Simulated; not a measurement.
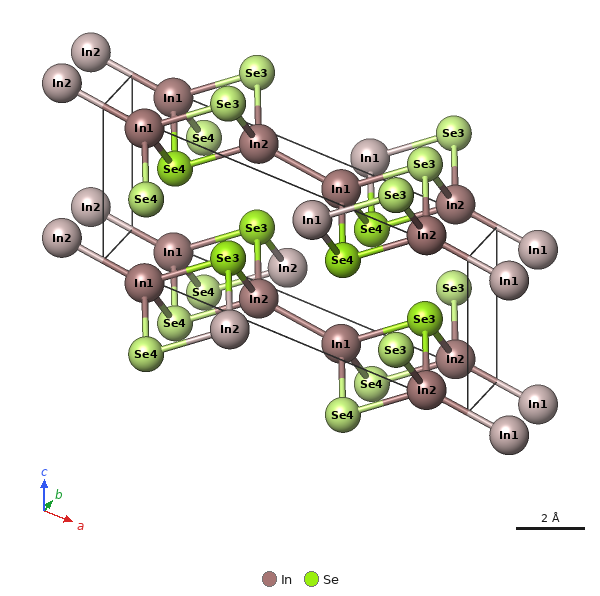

**Figure 1.** The input geometry (ball-and-stick view of the cell 2 times as large as that of the calculation, set on its symmetry axes, seen slightly off an axis; neighbours outside the cell are drawn fainter; atoms are numbered from 1 in the order of the input). Near neighbours in the crystal (not all of them lie inside the picture): In has 1 In at 2.79 Å and 3 Se at 2.68 to 2.69 Å; Se has 3 In at 2.68 to 2.69 Å.

# GW calculation, with input and output: InSe

System: InSe (4 atoms in the cell).
Method: G0W0 on r2SCAN, plane waves, PAW, no spin polarisation.

The structure derives from a Materials Project entry. The geometry comes from this level: r2scan-rvv10. It belongs to a series of runs on one base structure; here: bands and screening cutoff. Figures and captions count atoms from 1; the log counts them from 0 in places.

What the program printed:
```
Engine: dft, aarch64-unknown-linux-gnu
Pseudopotentials: kind: paw
Pseudopotential: In, paw, valence charge 13, recommended cutoff 500 eV (meta_gga), In.paw
Pseudopotential: Se, paw, valence charge 16, recommended cutoff 500 eV (meta_gga), Se.paw
Functional definition: r2SCAN
  parameter k0 = 0.174
  parameter k1 = 0.065
  parameter a1 = 4.9479
  exchange = r2scan_x(k0 = k0, k1 = k1, a1 = a1)
  correlation = r2scan_c
Crystal: 4 atoms, lattice volume = 106.444 Å³
Basis set: ecut = 500 eV, 2741 PW (Γ), exchange–correlation on 192×192×144 points (64 copies of the dense FFT grid, shifted against one another)
Bands: 35, of which v1, the nominal top of the filled ones, is band 29 counted from 1 (28 counted from 0)
Symmetry: 4 space group operations
Space group: C2/m (ITA 12), of the structure as read, at distance tolerance 4.7e-5 Å
k-points: 24 of 64
Non-local potential: In, projectors of the file, l = 0: 2, l = 1: 2, l = 2: 2, l = 3: 2
Non-local potential: Se, projectors of the file, l = 0: 2, l = 1: 2, l = 2: 3, l = 3: 1
PAW form: soft (Blöchl's): semilocal exchange-correlation on the pseudo side does not see the compensation charge
PAW frozen core: In, regenerated for the run's functional (the file was generated under x = pbe(κ = 0.804, μ = 0.2195149727645171), c = pbe(β = 0.06672455060314922))
PAW frozen core: Se, regenerated for the run's functional (the file was generated under x = pbe(κ = 0.804, μ = 0.2195149727645171), c = pbe(β = 0.06672455060314922))
PAW one-centre angular grid: In, 590 points (default); XC on 289 of its mesh's 2783 points in the sphere
PAW one-centre angular grid: Se, 590 points (default); XC on 160 Gauss nodes
Initial density: superposition of atomic densities (neutral atoms: chi_scale 0, normalization atom), corrected by the library's trained network
Initial wavefunctions: pseudopotential atomic-orbital guess
Functional: x = r2scan, c = r2scan; τ floored in thin density (d = 2e-4 eV/Å³)
SCF iter   1: F=—  HF=-22182.455102 eV  |F-HF|=—  |Δ(HF+E_count)|=         —  Δρ=6.94e-3  dr2=4.19e-2  dr2_τ=1.38e-2  ethr=1.77e-3  ⟨swp⟩=5.0  Hψ=2971  notcnv=0  defer=94
preconditioner: auto → Resta (q_TF=auto, 2.466 Å⁻¹)  ε∞=3.2  [insulator: Δε(μ)=1.573 eV  Ē_g=14.806 eV  n_scr=32 (ndim 8)  ℏωp=22.2 eV  f_vac=0.015  ε∞_Penn≈3.2]
SCF iter   2: F=—  HF=-22182.469375 eV  |F-HF|=—  |Δ(HF+E_count)|=   1.43e-2  Δρ=2.98e-3  dr2=8.36e-3  dr2_τ=3.24e-4  ethr=7.23e-5  ⟨swp⟩=2.0  Hψ=1536  notcnv=0  defer=96
SCF iter   3: F=—  HF=-22182.469670 eV  |F-HF|=—  |Δ(HF+E_count)|=   2.95e-4  Δρ=8.34e-4  dr2=6.92e-4  dr2_τ=1.63e-5  ethr=1.44e-5  ⟨swp⟩=3.2  Hψ=1306  notcnv=0  defer=96
SCF iter   4: F=—  HF=-22182.469825 eV  |F-HF|=—  |Δ(HF+E_count)|=   1.55e-4  Δρ=2.32e-4  dr2=4.59e-5  dr2_τ=1.90e-6  ethr=1.19e-6  ⟨swp⟩=3.0  Hψ=1542  notcnv=0  defer=96
SCF iter   5: F=—  HF=-22182.469841 eV  |F-HF|=—  |Δ(HF+E_count)|=   1.64e-5  Δρ=6.69e-5  dr2=5.00e-6  dr2_τ=1.86e-7  ethr=7.91e-8  ⟨swp⟩=2.0  Hψ=1492  notcnv=0  defer=43
SCF iter   6: F=—  HF=-22182.469844 eV  |F-HF|=—  |Δ(HF+E_count)|=   2.43e-6  Δρ=1.46e-5  dr2=2.74e-7  dr2_τ=7.56e-9  ethr=8.62e-9  ⟨swp⟩=2.0  Hψ=1228  notcnv=0  defer=43
SCF iter   7: F=-22182.469844 eV  HF=-22182.469844 eV  |F-HF|=4.25e-9  |Δ(HF+E_count)|=   2.41e-7  Δρ=3.60e-6  dr2=1.46e-8  dr2_τ=1.29e-9  ethr=1.72e-10  ⟨swp⟩=9.0  Hψ=3204  notcnv=0
SCF 1 converged in 7 iterations: F = -22182.469844 eV  dr2 = 1.46e-8
  greatest PAW one-centre occupation: 1.000 electrons in one spin orbital (limit 2), on the Se atom at site 3 (counted from 0), in its partial waves of l = 2
NSCF: frozen V_eff on 24 k-points
G₀W₀ screening: q 1/24
G₀W₀ screening: q 2/24 (q-point 4)
G₀W₀ screening: q 3/24 (q-point 5)
G₀W₀ screening: q 4/24 (q-point 6)
G₀W₀ screening: q 5/24 (q-point 7)
G₀W₀ screening: q 6/24 (q-point 9)
G₀W₀ screening: q 7/24 (q-point 15)
G₀W₀ screening: q 8/24 (q-point 16)
G₀W₀ screening: q 9/24 (q-point 17)
G₀W₀ screening: q 10/24 (q-point 18)
G₀W₀ screening: q 11/24 (q-point 20)
G₀W₀ screening: q 12/24 (q-point 2)
G₀W₀ screening: q 13/24 (q-point 8)
G₀W₀ screening: q 14/24 (q-point 10)
G₀W₀ screening: q 15/24 (q-point 11)
G₀W₀ screening: q 16/24 (q-point 12)
G₀W₀ screening: q 17/24 (q-point 13)
G₀W₀ screening: q 18/24 (q-point 14)
G₀W₀ screening: q 19/24
G₀W₀ screening: q 20/24 (q-point 21)
G₀W₀ screening: q 21/24 (q-point 23)
G₀W₀ screening: q 22/24 (q-point 3)
G₀W₀ screening: q 23/24 (q-point 22)
G₀W₀ screening: q 24/24
G₀W₀ self-energy: k 1/14
G₀W₀ self-energy: k 2/14
G₀W₀ self-energy: k 3/14
G₀W₀ self-energy: k 4/14
G₀W₀ self-energy: k 5/14
G₀W₀ self-energy: k 6/14
G₀W₀ self-energy: k 7/14
G₀W₀ self-energy: k 8/14
G₀W₀ self-energy: k 9/14
G₀W₀ self-energy: k 10/14
G₀W₀ self-energy: k 11/14
G₀W₀ self-energy: k 12/14
G₀W₀ self-energy: k 13/14
G₀W₀ self-energy: k 14/14
NSCF: frozen V_eff on 1 k-points
NSCF: frozen V_eff on 1 k-points
NSCF: frozen V_eff on 1 k-points
SCF converged after 7 iterations
Free energy (F): -22182.469844 eV
Harris-Foulkes:  -22182.469844 eV  (|F-HF|=4.25e-9)
Internal energy: -22182.469844 eV  (E = F + TS)
E sigma→0 (E₀):  -22182.469844 eV
Fermi energy:    7.757470 eV
--- Per-component energies (eV) ---
  E_band       = -883.829911
  E_kinetic    = 723.180318
  E_local      = -7411.309636  (includes V_loc(G=0)·N_el)
  E_nonlocal   = -454.894967
  E_hartree    = 3435.333604
  E_xc         = -598.491936
  E_vxc        = -424.356821  (∫ρ·V_xc dr)
  E_paw        = -12219.082072  (= ΣΔE_a)
  E_vpaw       = -211.953859  (= ΣTr[D̂ρ^β])
  E_aug_tail   = -0.000396  (compensation charges beyond the density's cutoff)
  E_vtau       = 24.839035  (kinetic-family band-sum trace: ∫τ·v_τ [+ j·A + Jᵃ·Aᵃ] dr)
  E_ewald      = -5655.606310
  E_core_change = -1.598449  (= ΣΔE_core)
  E_smearing   = -0.000000  (= −TS)
  E_closure    = 0.000000  (closes the sum)
  Σ components = -22182.469844   (vs F -22182.469844, Δ=0.00e0)
--- Band table (eV; the first three rows and the last of 24) ---
  k-point 0: bands = ["-39.9143", "-39.9137", "-39.9126", "-39.9121", "-39.8936", "-39.8932", "-39.8872", "-39.8868", "-39.8787", "-39.8787", "-7.1955", "-7.0850", "-6.8673", "-6.8462", "-6.8065", "-6.8050", "-6.7595", "-6.6808", "-6.6636", "-6.5075", "-5.9423", "-3.9768", "3.3594", "3.7928", "4.2757", "5.4271", "5.6492", "6.2612", "6.5496", "10.9708", "11.5998", "12.2734", "13.2889", "13.8418", "13.8857"]
  k-point 1: bands = ["-39.9143", "-39.9137", "-39.9126", "-39.9121", "-39.8935", "-39.8933", "-39.8872", "-39.8869", "-39.8787", "-39.8787", "-7.2015", "-7.0838", "-6.8707", "-6.8417", "-6.8120", "-6.8051", "-6.7581", "-6.6801", "-6.6609", "-6.5135", "-5.6619", "-4.2520", "2.5115", "3.3286", "4.5295", "5.8160", "6.3381", "6.6618", "7.3459", "10.1777", "10.2954", "12.3783", "12.8581", "14.2505", "14.9621"]
  k-point 2: bands = ["-39.9143", "-39.9137", "-39.9125", "-39.9121", "-39.8935", "-39.8933", "-39.8872", "-39.8869", "-39.8787", "-39.8787", "-7.2056", "-7.0833", "-6.8739", "-6.8360", "-6.8185", "-6.8024", "-6.7570", "-6.6795", "-6.6590", "-6.5192", "-5.1272", "-4.7837", "1.9222", "2.8790", "5.7850", "6.0514", "6.3358", "6.7031", "7.7068", "9.3220", "10.5946", "11.9112", "11.9691", "14.3356", "15.1927"]
  k-point 23: bands = ["-39.9145", "-39.9135", "-39.9128", "-39.9119", "-39.8935", "-39.8933", "-39.8872", "-39.8869", "-39.8787", "-39.8786", "-7.1872", "-6.9941", "-6.9382", "-6.9111", "-6.8427", "-6.8094", "-6.7613", "-6.7196", "-6.5809", "-6.5036", "-5.3816", "-4.3852", "1.5627", "2.6923", "5.5352", "6.2423", "6.4095", "6.9067", "7.5173", "10.4449", "11.4573", "11.5245", "12.5812", "13.6273", "14.2707"]
--- G₀W₀: contour deformation, 6 samples at zero and on the imaginary axis and 1 off it, 64 q-points, 172 empty bands' worth ---
  eigenvalues of the whole cell's RPA ε∞ on this k-mesh (on a slab, of 1 + 4πα/V) = 7.1503, 8.3096, 10.8125; static W/v taken at q = 0 is 0.117410
  gw.qp_kpoints: band_edges: 14 of 24 stored k-points solved, in 1 pass; an edge of the gap read off the rows below is read off those points alone
    valence top: of the k-points left out ik 15 came nearest to being solved in a further pass, in band 29 (counted from 1, as in the quasiparticle table): it holds the edge there only if its correction is more favourable than any solved in that band by at least 0.596 eV; those differ by 0.118 eV
    conduction bottom: of the k-points left out ik 11 came nearest to being solved in a further pass, in band 30 (counted from 1, as in the quasiparticle table): it holds the edge there only if its correction is more favourable than any solved in that band by at least 0.501 eV; those differ by 0.261 eV
    ik  band        ε_KS         Σx   Σc(E_QP)       V_xc       Z   E_QP_lin       E_QP  E_QP is
     1    28      6.6618   -17.6766     2.1067   -15.4183  0.7521     6.5098     6.5102  root
     1    29      7.3459   -16.9008     1.5803   -15.1824  0.7626     7.2076     7.2079  root
     1    30     10.1777    -7.6548    -3.5263   -11.2746  0.7945    10.2713    10.2712  root
     1    31     10.2954   -10.7732    -3.4513   -14.6151  0.7740    10.6887    10.6861  root
     2    28      6.7031   -17.8979     2.1194   -15.6507  0.7516     6.5750     6.5753  root
     2    29      7.7068   -16.5671     1.3759   -15.0438  0.7688     7.5591     7.5594  root
     2    30      9.3220    -9.6452    -3.3758   -13.2963  0.7893     9.5982     9.5973  root
     2    31     10.5946    -8.6052    -3.5169   -12.2942  0.7842    10.7672    10.7667  root
     4    28      6.5891   -15.9988     1.6832   -14.0794  0.7592     6.3518     6.3529  root
     4    29      6.7910   -17.4301     1.9715   -15.3113  0.7530     6.6432     6.6436  root
     4    30      9.9161   -10.1213    -3.4279   -13.8803  0.7827    10.2487    10.2472  root
     4    31     10.8271    -7.3274    -3.7250   -11.1714  0.7892    10.9463    10.9460  root
     7    28      6.5084   -16.3415     1.8092   -14.3265  0.7554     6.3017     6.3026  root
     7    29      6.6550   -15.9993     1.5765   -14.1789  0.7637     6.4100     6.4111  root
     7    30      9.9707    -8.0540    -3.5189   -11.7396  0.7922    10.1378    10.1375  root
     7    31     10.7722    -9.6385    -3.6763   -13.5990  0.7808    11.0579    11.0564  root
    10    28      6.6286   -17.0011     2.1246   -14.6914  0.7468     6.4427     6.4435  root
    10    29      6.8626   -17.6939     2.0313   -15.5232  0.7552     6.7229     6.7232  root
    10    30      9.7242   -10.8581    -3.0607   -14.2330  0.7813    10.0395    10.0383  root
    10    31     11.2288    -6.9775    -3.8515   -10.9271  0.7864    11.3270    11.3268  root
    12    28      7.1961   -17.5265     1.8288   -15.5684  0.7586     7.0665     7.0668  root
    12    29      7.5023   -15.8287     1.2110   -14.4421  0.7703     7.3263     7.3267  root
    12    30      9.8856    -9.8392    -3.3133   -13.4097  0.7865    10.1436    10.1428  root
    12    31     10.9778    -8.2579    -3.7985   -12.2587  0.7826    11.1812    11.1802  root
    13    28      6.6566   -17.7857     2.1012   -15.5296  0.7530     6.5013     6.5018  root
    13    29      7.7575   -16.6467     1.3181   -15.2030  0.7687     7.6317     7.6319  root
    13    30      9.7896   -10.2078    -3.3293   -13.8238  0.7868    10.0774    10.0764  root
    13    31     11.3475    -8.3363    -3.7551   -12.3033  0.7754    11.5604    11.5594  root
    14    28      6.6591   -17.3226     2.0764   -15.0787  0.7504     6.4911     6.4917  root
    14    29      7.2494   -16.1389     1.4551   -14.5071  0.7654     7.0721     7.0726  root
    14    30     10.1228    -9.9059    -3.4790   -13.6693  0.7854    10.4084    10.4072  root
    14    31     11.7212    -7.1621    -3.8424   -11.1285  0.7793    11.8454    11.8452  root
    16    28      6.9605   -16.1534     1.5534   -14.3983  0.7629     6.7581     6.7588  root
    16    29      7.1750   -16.9833     1.7606   -15.0599  0.7606     7.0118     7.0122  root
    16    30     10.0946   -10.3506    -3.4382   -14.1062  0.7848    10.4134    10.4120  root
    16    31     11.7793    -7.8521    -3.8125   -11.8442  0.7793    11.9598    11.9590  root
    18    28      6.6665   -15.8367     1.5373   -14.0567  0.7640     6.4228     6.4239  root
    18    29      6.7260   -17.1494     1.9193   -15.0667  0.7552     6.5622     6.5627  root
    18    30     10.2142    -7.2980    -3.4295   -10.7972  0.7935    10.2840    10.2840  root
    18    31     10.5399    -9.5778    -3.7317   -13.6218  0.7836    10.8539    10.8523  root
    20    28      5.6554   -15.9402     2.2469   -13.4169  0.7359     5.3771     5.3790  root
    20    29      6.7998   -16.4251     1.6575   -14.5755  0.7619     6.6071     6.6077  root
    20    30      9.5426    -9.9864    -3.3444   -13.6196  0.7874     9.8324     9.8314  root
    20    31     11.6537    -7.8022    -3.7993   -11.7715  0.7802    11.8243    11.8238  root
    21    28      7.0945   -17.9105     1.9749   -15.8230  0.7577     6.9817     6.9820  root
    21    29      7.6882   -15.9657     1.1994   -14.6270  0.7694     7.5487     7.5490  root
    21    30      9.5097   -10.9632    -3.1478   -14.3842  0.7896     9.7836     9.7828  root
    21    31     11.0503    -6.8277    -3.8045   -10.7071  0.7904    11.1253    11.1251  root
    22    28      7.0262   -17.1364     1.8596   -15.1226  0.7572     6.8716     6.8721  root
    22    29      7.5796   -16.2046     1.2852   -14.7710  0.7679     7.4308     7.4311  root
    22    30      9.9781   -10.6400    -3.3695   -14.3021  0.7884    10.2717    10.2707  root
    22    31     11.2937    -7.7352    -3.8157   -11.7214  0.7792    11.4645    11.4642  root
    23    28      6.9067   -16.6248     1.8351   -14.5988  0.7576     6.7152     6.7159  root
    23    29      7.5173   -16.5233     1.2771   -15.0974  0.7683     7.3681     7.3685  root
    23    30     10.4449    -9.8728    -3.4408   -13.5964  0.7813    10.7290    10.7278  root
    23    31     11.4573    -8.4561    -3.8113   -12.4603  0.7868    11.6502    11.6502  root
```

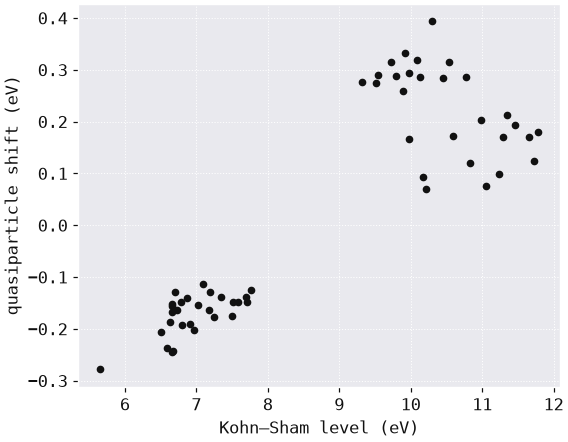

**Figure 2.** Quasiparticle corrections (linearised) against the Kohn–Sham levels, for the bands and k-points computed. On this mesh the gap goes from 1.56 to 1.97 eV.

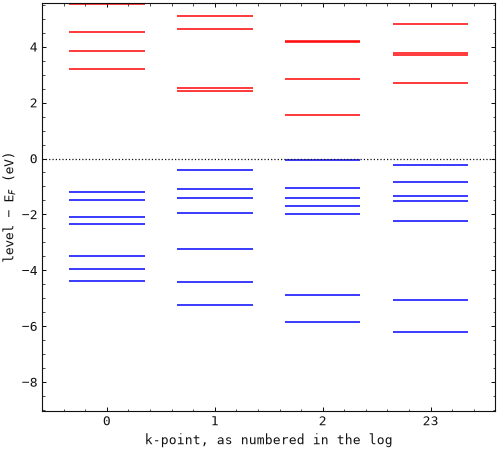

**Figure 3.** Kohn–Sham levels near the Fermi level (dotted) at the few k-points that the log prints; levels within 0.02 eV of each other stand side by side. Among these points the highest filled and lowest empty levels are 1.62 eV apart; the gap on the full mesh, 1.56 eV, has an edge at a point that isn't printed.

This output came from the following input.

Input file:
```yaml
crystal:
  lattice:
    - [5.8791298252, -2.0549041859, 0.0681377044]
    - [5.8791298252, 2.0549041859, 0.0681377044]
    - [-1.6833233377, 0.0, 4.3858890713]
  atoms:
    - { symbol: In, position: [0.113198752, 0.113198752, 0.9651310456] }
    - { symbol: In, position: [0.886801248, 0.886801248, 0.0348689544] }
    - { symbol: Se, position: [0.3425800513, 0.3425800513, 0.3509438167] }
    - { symbol: Se, position: [0.6574199487, 0.6574199487, 0.6490561833] }
kpoints:
  mp_grid: { grid: [4, 4, 4] }
hamiltonian:
  xc: r2scan
scf:
  occupations: { method: fixed }
gw:
  n_empty_bands: 172
  ecut_chi: 80
  qp_bands: [v2, c2]
  qp_kpoints: band_edges
  screening: { model: contour_deformation }
```

Command:
```bash
dft run input.yaml --threads 2 --pin off --max-ram 3686MiB --backend cpu --events-out ev --progress --plain --runs-dir out
```

Results in brief:

```csv
quantity,value
outcome,converged
space group (tolerance 0.01 Å),C2/m (12)
electrons treated,58
free energy,−22182.4698 eV
Fermi energy,7.757 eV
gap on the k-point mesh,1.56 eV
quasiparticle gap on the mesh,1.97 eV
hardware,"2 threads of Arm Neoverse V2, 24 GiB of memory available, shared host"
wall time,3.6 min (CPU time 7.1 min)
peak memory,0.93 GiB
```

The GW levels are not extrapolated in basis or mesh.
